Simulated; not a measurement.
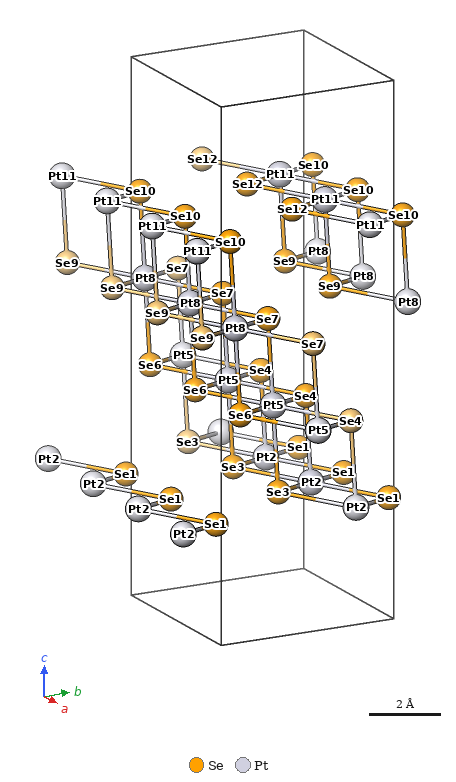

Fig. 1: The input geometry (ball-and-stick view of the 2 × 1 repeat of the cell, with the vacuum cut short, seen slightly off an axis; neighbours outside the cell are drawn fainter; atoms are numbered from 1 in the order of the input). An atom can appear more than once, as a periodic image.

## Run report: PtSe2, geometry relaxation (part 1 of 3)

System: PtSe2 (slab, 12 atoms in the cell).
Method: DFT PBEsol, scalar-relativistic, plane waves, PAW, no spin polarisation.

The structure derives from an entry of the Crystallography Open Database. It belongs to a series of runs on one base structure; here: (0 1 1) slab, atoms relaxed. Figures and captions count atoms from 1; the log counts them from 0 in places.

**What the program printed**
```
Warning: crystal.symmetry: narrowed to the stabiliser of the k-point mesh — unitary ops 2 → 1; excluded 1 operation that carries a point of the 10×6×1 mesh (shift [0, 0, 0]) off the mesh (the run samples exactly the mesh kpoints.mp_grid names, as under crystal.symmetry.detect: false, and its converged state has the mesh's symmetry, not the crystal's; ε∞, the Born charges and the force constants of a linear response (`dielectric:` by the response, `phonons.method: dfpt`) are averaged over those of the crystal's operations that the state keeps within a tolerance, where `mesh_tensors`, `unaveraged_element` or `gamma_mean_max_change_ev_ang2` stands beside them; a row that `dielectric.field_direction` solves alone is averaged likewise, with nothing beside; a Γ-centred mesh of equal divisions is mapped onto itself by every operation and keeps the whole group, as does a half-shifted one under kpoints.further_shifts: images)
Engine: dft, x86_64-unknown-linux-gnu
Pseudopotentials: kind: paw
Pseudopotential: Se, paw, valence charge 16, recommended cutoff 420 eV (normal), Se.paw
Pseudopotential: Pt, paw, valence charge 18, recommended cutoff 420 eV (normal), Pt.paw
Functional definition: PBEsol
  exchange = pbesol_x
  correlation = pbesol_c
Crystal: 12 atoms, lattice volume = 517.429 Å³
Basis set: ecut = 420 eV, 10159 PW (Γ), exchange–correlation on 54×90×320 points (8 copies of the dense FFT grid, shifted against one another)
Bands: 120, of which v1, the nominal top of the filled ones, is band 100 counted from 1 (99 counted from 0)
Symmetry: 1 space group operations
k-points: 32 of 60 (time reversal used)
Non-local potential: Se, projectors of the file, l = 0: 2, l = 1: 2, l = 2: 3, l = 3: 1
Non-local potential: Pt, projectors of the file, l = 0: 3, l = 1: 2, l = 2: 2, l = 3: 1
PAW form: soft (Blöchl's): semilocal exchange-correlation on the pseudo side does not see the compensation charge
PAW frozen core: Se, regenerated for the run's functional, and the local potential with it (the file was generated under x = pbe(κ = 0.804, μ = 0.2195149727645171), c = pbe(β = 0.06672455060314922))
PAW frozen core: Pt, regenerated for the run's functional, and the local potential with it (the file was generated under x = pbe(κ = 0.804, μ = 0.2195149727645171), c = pbe(β = 0.06672455060314922))
PAW one-centre angular grid: Se, 590 points (default); XC on 64 Gauss nodes
PAW one-centre angular grid: Pt, 590 points (default); XC on 64 Gauss nodes
Initial density: superposition of atomic densities (neutral atoms: chi_scale 0, normalization atom), corrected by the library's trained network
Initial wavefunctions: pseudopotential atomic-orbital guess
Functional: x = pbesol(κ = 0.804, μ = 0.12345679012345678), c = pbesol(β = 0.046)
SCF iter   1: F=—  HF=-92931.472505 eV  |F-HF|=—  |Δ(HF+E_count)|=         —  Δρ=3.19e-3  dr2=8.13e-2  ethr=1.77e-3  p=0.000 e·Å  D=1.54e-13 V/Å  ΔV_dip=-0.00 eV  dr2_dipole=1.03e-6  V_vac-E_F(+/−)=5.42/5.42 eV  ⟨swp⟩=7.2  Hψ=14937  notcnv=0  defer=140
efield: sawtooth ramp at fractional position 0.9800 (placed from the atoms, in the widest stretch of the axis that holds none; the zero of the levels goes with the place), width 0.0400; the density the first Hamiltonian is built on has a dipole p = 0.000 e·Å; the dipole correction subtracts the counter field D = 1.54e-13 V/Å, which shifts the + side's vacuum level by -0.00 eV against the − side's; the planar-averaged density in the ramp window peaks in size at 2.2e-5 e/Å³
preconditioner: auto → LDOS  [metal: Δε(μ)=0.009 eV  Ē_g=9.421 eV  σ=0.100 eV  W_gap=0.05  n_scr=108 (ndim 8)  ℏωp=15.3 eV  f_vac=0.510  D(μ)=8.15/eV (n_scr^D=30)  β→1.0]
SCF iter   2: F=—  HF=-92931.463072 eV  |F-HF|=—  |Δ(HF+E_count)|=   9.43e-3  Δρ=1.65e-3  dr2=1.81e-2  ethr=4.07e-5  p=-0.000 e·Å  D=-5.12e-6 V/Å  ΔV_dip=0.00 eV  dr2_dipole=1.10e-6  V_vac-E_F(+/−)=5.52/5.52 eV  ⟨swp⟩=2.0  Hψ=7360  notcnv=0  defer=384
SCF iter   3: F=—  HF=-92931.456376 eV  |F-HF|=—  |Δ(HF+E_count)|=   6.70e-3  Δρ=5.68e-4  dr2=5.27e-3  ethr=9.07e-6  p=-0.000 e·Å  D=-5.51e-6 V/Å  ΔV_dip=0.00 eV  dr2_dipole=1.08e-7  V_vac-E_F(+/−)=5.50/5.50 eV  ⟨swp⟩=2.2  Hψ=6753  notcnv=0  defer=384
SCF iter   4: F=—  HF=-92931.455457 eV  |F-HF|=—  |Δ(HF+E_count)|=   9.19e-4  Δρ=2.04e-4  dr2=6.12e-4  ethr=2.63e-6  p=-0.000 e·Å  D=-1.42e-6 V/Å  ΔV_dip=0.00 eV  dr2_dipole=5.09e-9  V_vac-E_F(+/−)=5.51/5.51 eV  ⟨swp⟩=2.4  Hψ=4769  notcnv=0  defer=384
SCF iter   5: F=—  HF=-92931.455335 eV  |F-HF|=—  |Δ(HF+E_count)|=   1.21e-4  Δρ=8.22e-5  dr2=1.29e-4  ethr=3.06e-7  p=-0.000 e·Å  D=-1.02e-6 V/Å  ΔV_dip=0.00 eV  dr2_dipole=3.14e-9  V_vac-E_F(+/−)=5.51/5.51 eV  ⟨swp⟩=3.0  Hψ=7804  notcnv=0  defer=384
SCF iter   6: F=—  HF=-92931.455326 eV  |F-HF|=—  |Δ(HF+E_count)|=   9.53e-6  Δρ=3.29e-5  dr2=1.74e-5  ethr=6.43e-8  p=-0.000 e·Å  D=-2.61e-7 V/Å  ΔV_dip=0.00 eV  dr2_dipole=4.61e-10  V_vac-E_F(+/−)=5.52/5.52 eV  ⟨swp⟩=2.0  Hψ=4612  notcnv=0  defer=384
SCF iter   7: F=-92931.455323 eV  HF=-92931.455324 eV  |F-HF|=1.30e-6  |Δ(HF+E_count)|=   1.13e-6  Δρ=1.47e-5  dr2=2.77e-6  ethr=5.00e-9  p=-0.000 e·Å  D=-6.40e-8 V/Å  ΔV_dip=0.00 eV  dr2_dipole=1.15e-10  V_vac-E_F(+/−)=5.52/5.52 eV  ⟨swp⟩=21.3  Hψ=40649  notcnv=0
SCF 1 converged in 7 iterations: F = -92931.455323 eV  dr2 = 2.77e-6
  greatest PAW one-centre occupation: 1.000 electrons in one spin orbital (limit 2), on the Pt atom at site 7 (counted from 0), in its partial waves of l = 0
relax step   1: F+E_penalty+E_count = -92931.45532313 eV  Δ(F+E_penalty+E_count) = +0.000e0 eV  max|allowed force component| = 9.537e-1 eV/Å  Δτ_max = 0.0000 Å  (7 SCF iters, dr2 threshold 1.00e-5 eV, accepted)
Initial density: handed on by an earlier stage of this run
Initial wavefunctions: those handed on with the density
iter 1 solved again at ethr=1.95e-4 eV; its pass at ethr=3.10e-3 eV (dr2=3.91e-1 eV) is discarded
SCF iter   1: F=—  HF=-92931.809619 eV  |F-HF|=—  |Δ(HF+E_count)|=         —  Δρ=1.41e-2  dr2=3.88e-1  ethr=1.95e-4  p=-0.000 e·Å  D=-6.40e-8 V/Å  ΔV_dip=0.00 eV  dr2_dipole=1.37e-10  V_vac-E_F(+/−)=5.46/5.46 eV  ⟨swp⟩=2.0  Hψ=13387  notcnv=0  defer=382
efield: sawtooth ramp at fractional position 0.9800 (handed on by an earlier solve), width 0.0400; the density the first Hamiltonian is built on has a dipole p = -0.000 e·Å; the dipole correction subtracts the counter field D = -6.40e-8 V/Å, which shifts the + side's vacuum level by +0.00 eV against the − side's; the planar-averaged density in the ramp window peaks in size at 3.4e-6 e/Å³
preconditioner: auto → LDOS  [metal: Δε(μ)=0.006 eV  Ē_g=9.548 eV  σ=0.100 eV  W_gap=0.03  n_scr=108 (ndim 8)  ℏωp=15.3 eV  f_vac=0.512  D(μ)=7.23/eV (n_scr^D=28)  β→1.0]
SCF iter   2: F=—  HF=-92931.765565 eV  |F-HF|=—  |Δ(HF+E_count)|=   4.41e-2  Δρ=5.16e-3  dr2=2.33e-1  ethr=1.94e-4  p=0.000 e·Å  D=3.99e-6 V/Å  ΔV_dip=-0.00 eV  dr2_dipole=1.04e-8  V_vac-E_F(+/−)=5.49/5.49 eV  ⟨swp⟩=2.0  Hψ=6848  notcnv=0  defer=382
SCF iter   3: F=—  HF=-92931.711967 eV  |F-HF|=—  |Δ(HF+E_count)|=   5.36e-2  Δρ=1.40e-3  dr2=1.89e-2  ethr=1.17e-4  p=-0.000 e·Å  D=-2.87e-6 V/Å  ΔV_dip=0.00 eV  dr2_dipole=2.00e-8  V_vac-E_F(+/−)=5.41/5.41 eV  ⟨swp⟩=2.0  Hψ=6652  notcnv=0  defer=382
SCF iter   4: F=—  HF=-92931.707586 eV  |F-HF|=—  |Δ(HF+E_count)|=   4.38e-3  Δρ=3.82e-4  dr2=1.66e-3  ethr=9.46e-6  p=-0.000 e·Å  D=-6.10e-8 V/Å  ΔV_dip=0.00 eV  dr2_dipole=1.47e-9  V_vac-E_F(+/−)=5.43/5.43 eV  ⟨swp⟩=2.8  Hψ=6629  notcnv=0  defer=384
SCF iter   5: F=—  HF=-92931.707244 eV  |F-HF|=—  |Δ(HF+E_count)|=   3.42e-4  Δρ=1.27e-4  dr2=2.85e-4  ethr=8.30e-7  p=0.000 e·Å  D=4.56e-7 V/Å  ΔV_dip=-0.00 eV  dr2_dipole=5.52e-11  V_vac-E_F(+/−)=5.43/5.43 eV  ⟨swp⟩=2.9  Hψ=5066  notcnv=0  defer=384
SCF iter   6: F=—  HF=-92931.707242 eV  |F-HF|=—  |Δ(HF+E_count)|=   2.28e-6  Δρ=6.25e-5  dr2=5.72e-5  ethr=1.43e-7  p=-0.000 e·Å  D=-3.88e-7 V/Å  ΔV_dip=0.00 eV  dr2_dipole=5.49e-14  V_vac-E_F(+/−)=5.42/5.42 eV  ⟨swp⟩=2.0  Hψ=4699  notcnv=0  defer=384
SCF iter   7: F=-92931.707234 eV  HF=-92931.707236 eV  |F-HF|=2.46e-6  |Δ(HF+E_count)|=   5.42e-6  Δρ=2.20e-5  dr2=5.21e-6  ethr=2.84e-8  p=0.000 e·Å  D=2.23e-7 V/Å  ΔV_dip=-0.00 eV  dr2_dipole=3.71e-11  V_vac-E_F(+/−)=5.42/5.42 eV  ⟨swp⟩=21.5  Hψ=40177  notcnv=0
SCF 2 converged in 7 iterations: F = -92931.707234 eV  dr2 = 5.21e-6
  greatest PAW one-centre occupation: 1.000 electrons in one spin orbital (limit 2), on the Pt atom at site 4 (counted from 0), in its partial waves of l = 0
relax step   2: F+E_penalty+E_count = -92931.70723376 eV  Δ(F+E_penalty+E_count) = -2.519e-1 eV  max|allowed force component| = 4.721e-1 eV/Å  Δτ_max = 0.1947 Å  (7 SCF iters, dr2 threshold 5.69e-5 eV, accepted)
[... from here on the SCF iterations and repeated set-up lines of each step are left out, up to the last step ...]
SCF 3 converged in 6 iterations: F = -92931.778906 eV  dr2 = 7.77e-6
relax step   3: F+E_penalty+E_count = -92931.77890591 eV  Δ(F+E_penalty+E_count) = -7.167e-2 eV  max|allowed force component| = 1.647e-1 eV/Å  Δτ_max = 0.0519 Å  (6 SCF iters, dr2 threshold 1.39e-5 eV, accepted)
SCF 4 converged in 6 iterations: F = -92931.786805 eV  dr2 = 2.71e-6
relax step   4: F+E_penalty+E_count = -92931.78680511 eV  Δ(F+E_penalty+E_count) = -7.899e-3 eV  max|allowed force component| = 9.899e-2 eV/Å  Δτ_max = 0.0285 Å  (6 SCF iters, dr2 threshold 3.30e-6 eV, accepted)
SCF 5 converged in 7 iterations: F = -92931.790798 eV  dr2 = 3.26e-7
relax step   5: F+E_penalty+E_count = -92931.79079826 eV  Δ(F+E_penalty+E_count) = -3.993e-3 eV  max|allowed force component| = 6.953e-2 eV/Å  Δτ_max = 0.0350 Å  (7 SCF iters, dr2 threshold 1.19e-6 eV, accepted)
SCF 6 converged in 7 iterations: F = -92931.795967 eV  dr2 = 1.06e-6
relax step   6: F+E_penalty+E_count = -92931.79596671 eV  Δ(F+E_penalty+E_count) = -5.168e-3 eV  max|allowed force component| = 3.539e-2 eV/Å  Δτ_max = 0.0345 Å  (7 SCF iters, dr2 threshold 1.75e-6 eV, accepted)
SCF 7 converged in 9 iterations: F = -92931.800648 eV  dr2 = 4.66e-8
relax step   7: F+E_penalty+E_count = -92931.80064804 eV  Δ(F+E_penalty+E_count) = -4.681e-3 eV  max|allowed force component| = 7.921e-2 eV/Å  Δτ_max = 0.0449 Å  (9 SCF iters, accepted)
SCF 8 converged in 8 iterations: F = -92931.728097 eV  dr2 = 3.85e-7
relax step   8: F+E_penalty+E_count = -92931.72809734 eV  Δ(F+E_penalty+E_count) = +7.255e-2 eV  max|allowed force component| = 8.600e-1 eV/Å  Δτ_max = 0.1977 Å  (8 SCF iters, dr2 threshold 1.63e-6 eV, rejected (line search))
SCF 9 converged in 10 iterations: F = -92931.806242 eV  dr2 = 3.45e-8
relax step   9: F+E_penalty+E_count = -92931.80624205 eV  Δ(F+E_penalty+E_count) = -5.594e-3 eV  max|allowed force component| = 8.382e-2 eV/Å  Δτ_max = 0.0299 Å  (10 SCF iters, accepted)
SCF 10 converged in 7 iterations: F = -92931.817636 eV  dr2 = 1.72e-6
relax step  10: F+E_penalty+E_count = -92931.81763587 eV  Δ(F+E_penalty+E_count) = -1.139e-2 eV  max|allowed force component| = 9.082e-2 eV/Å  Δτ_max = 0.0441 Å  (7 SCF iters, dr2 threshold 7.03e-6 eV, accepted)
SCF 11 converged in 7 iterations: F = -92931.707559 eV  dr2 = 1.86e-6
relax step  11: F+E_penalty+E_count = -92931.70755930 eV  Δ(F+E_penalty+E_count) = +1.101e-1 eV  max|allowed force component| = 4.368e-1 eV/Å  Δτ_max = 0.1049 Å  (7 SCF iters, dr2 threshold 8.25e-6 eV, rejected (line search))
SCF 12 converged in 9 iterations: F = -92931.819178 eV  dr2 = 2.61e-8
relax step  12: F+E_penalty+E_count = -92931.81917787 eV  Δ(F+E_penalty+E_count) = -1.542e-3 eV  max|allowed force component| = 4.972e-2 eV/Å  Δτ_max = 0.0525 Å  (9 SCF iters, accepted)
SCF 13 converged in 6 iterations: F = -92931.821005 eV  dr2 = 5.07e-7
relax step  13: F+E_penalty+E_count = -92931.82100540 eV  Δ(F+E_penalty+E_count) = -1.828e-3 eV  max|allowed force component| = 5.653e-2 eV/Å  Δτ_max = 0.0180 Å  (6 SCF iters, dr2 threshold 7.41e-7 eV, accepted)
SCF 14 converged in 6 iterations: F = -92931.821767 eV  dr2 = 4.02e-7
relax step  14: F+E_penalty+E_count = -92931.82176679 eV  Δ(F+E_penalty+E_count) = -7.614e-4 eV  max|allowed force component| = 1.953e-2 eV/Å  Δτ_max = 0.0179 Å  (6 SCF iters, dr2 threshold 9.58e-7 eV, accepted)
iter 1 solved again at ethr=2.02e-10 eV; its pass at ethr=3.10e-3 eV (dr2=4.03e-7 eV) is discarded
SCF iter   1: F=—  HF=-92931.821791 eV  |F-HF|=—  |Δ(HF+E_count)|=         —  Δρ=6.26e-6  dr2=4.03e-7  ethr=2.02e-10  p=-0.000 e·Å  D=-1.78e-5 V/Å  ΔV_dip=0.00 eV  dr2_dipole=1.20e-10  V_vac-E_F(+/−)=5.49/5.49 eV  ⟨swp⟩=1.0  Hψ=9088  notcnv=0
efield: sawtooth ramp at fractional position 0.9800 (handed on by an earlier solve), width 0.0400; the density the first Hamiltonian is built on has a dipole p = -0.000 e·Å; the dipole correction subtracts the counter field D = -1.78e-5 V/Å, which shifts the + side's vacuum level by +0.00 eV against the − side's; the planar-averaged density in the ramp window peaks in size at 8.3e-6 e/Å³
preconditioner: auto → LDOS  [metal: Δε(μ)=0.018 eV  Ē_g=9.512 eV  σ=0.100 eV  W_gap=0.10  n_scr=108 (ndim 8)  ℏωp=15.3 eV  f_vac=0.517  D(μ)=5.45/eV (n_scr^D=24)  β→1.0]
SCF iter   2: F=—  HF=-92931.821767 eV  |F-HF|=—  |Δ(HF+E_count)|=   2.39e-5  Δρ=5.74e-6  dr2=3.71e-7  ethr=2.02e-10  p=-0.000 e·Å  D=-1.77e-5 V/Å  ΔV_dip=0.00 eV  dr2_dipole=3.90e-11  V_vac-E_F(+/−)=5.49/5.49 eV  ⟨swp⟩=2.0  Hψ=6534  notcnv=0
SCF iter   3: F=-92931.821767 eV  HF=-92931.821767 eV  |F-HF|=4.19e-8  |Δ(HF+E_count)|=   5.90e-8  Δρ=2.53e-6  dr2=6.82e-8  ethr=5.00e-11  p=-0.000 e·Å  D=-1.78e-5 V/Å  ΔV_dip=0.00 eV  dr2_dipole=2.18e-11  V_vac-E_F(+/−)=5.49/5.49 eV  ⟨swp⟩=11.9  Hψ=28502  notcnv=0
SCF 15 converged in 3 iterations: F = -92931.821767 eV  dr2 = 6.82e-8
relax step  15: F+E_penalty+E_count = -92931.82176702 eV  Δ(F+E_penalty+E_count) = -2.266e-7 eV  max|allowed force component| = 1.956e-2 eV/Å  Δτ_max = 0.0000 Å  (3 SCF iters, accepted)
```

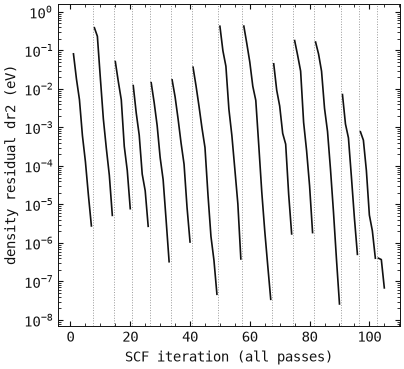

Fig. 2: Convergence of the self-consistent field: density residual dr2 against the SCF iteration. The dotted lines part the SCF passes of the relaxation: geometry steps, rejected trials and re-solves on a re-selected basis. The 15 passes take 3 to 10 iterations each, 105 in all.

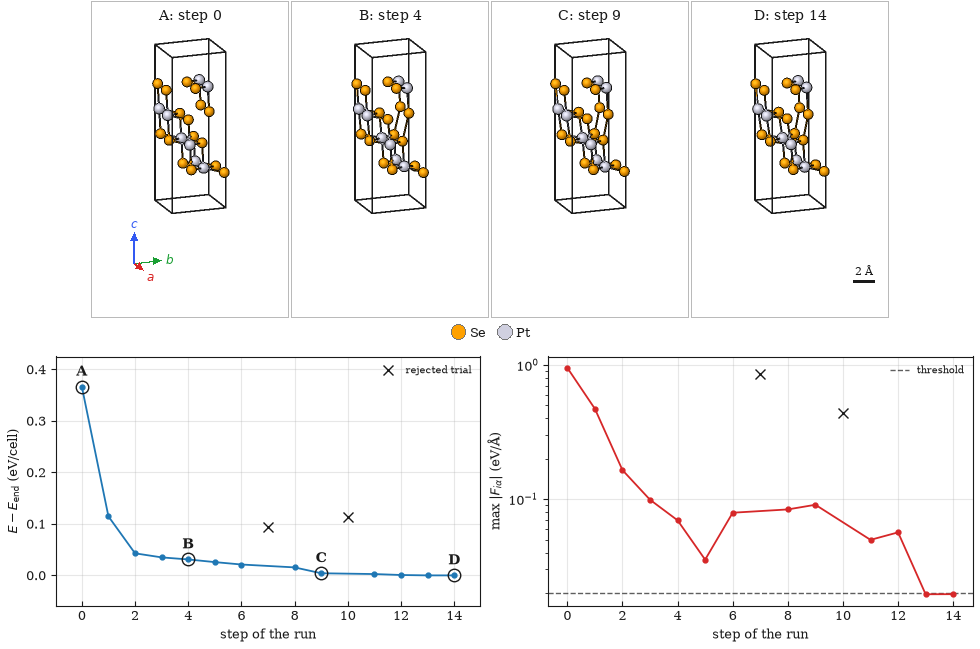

Fig. 3: Frames of the relaxation (ball-and-stick view of the 2 × 1 repeat of the cell, with the vacuum cut short, seen slightly off an axis) above the curves, on which the letters mark them (the first geometry is step 0 here and step 1 in the log).

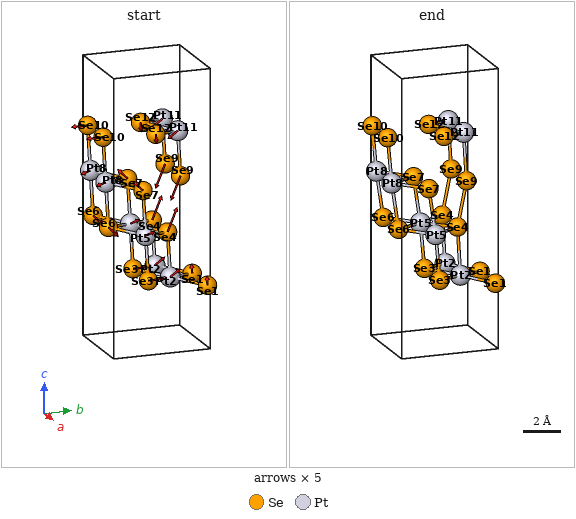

Fig. 4: Before (left) and after (right) the relaxation, at one scale (ball-and-stick view of the 2 × 1 repeat of the cell, with the vacuum cut short, seen slightly off an axis). The red arrows give the displacements, magnified 5 times. The largest moves, 0.30 Å, are those of Se4 and Se9. By element the largest moves are Se 0.30 Å, Pt 0.15 Å. The cell doesn't change. Among the contacts that change: Se4–Se9 3.182 → 2.598 Å, Pt2–Se4 2.514 → 2.699 Å, Pt5–Se7 2.514 → 2.607 Å, Pt11–Se12 2.514 → 2.432 Å. Among the angles that change: Pt2–Se4–Pt5 96.8° → 91.5°, Pt2–Se4–Pt5 96.8° → 91.5°, Pt2–Se1–Pt2 96.8° → 101.3°. Over 14 geometry steps the energy falls by 0.366 eV per cell of the calculation. Largest force component: 0.95 eV/Å at the start, 0.02 eV/Å at the end. The line search rejected the trial steps at points 7, 10 (counted from 0) and went back. (Atoms are counted from 1 in the order of the input.)

The PBEsol relaxation behind this (12 atoms in its input) took 24 min (wall time) on 4 threads of Intel Xeon at 2.5 GHz (Skylake/Cascade Lake), with a peak memory of 2.4 GiB. Launch command: `dft run input.yaml --threads 4 --pin off --max-ram 9216MiB --backend cpu --events-out ev --progress --plain --runs-dir out`. The host was shared, so the time is rough. The program was a development build.
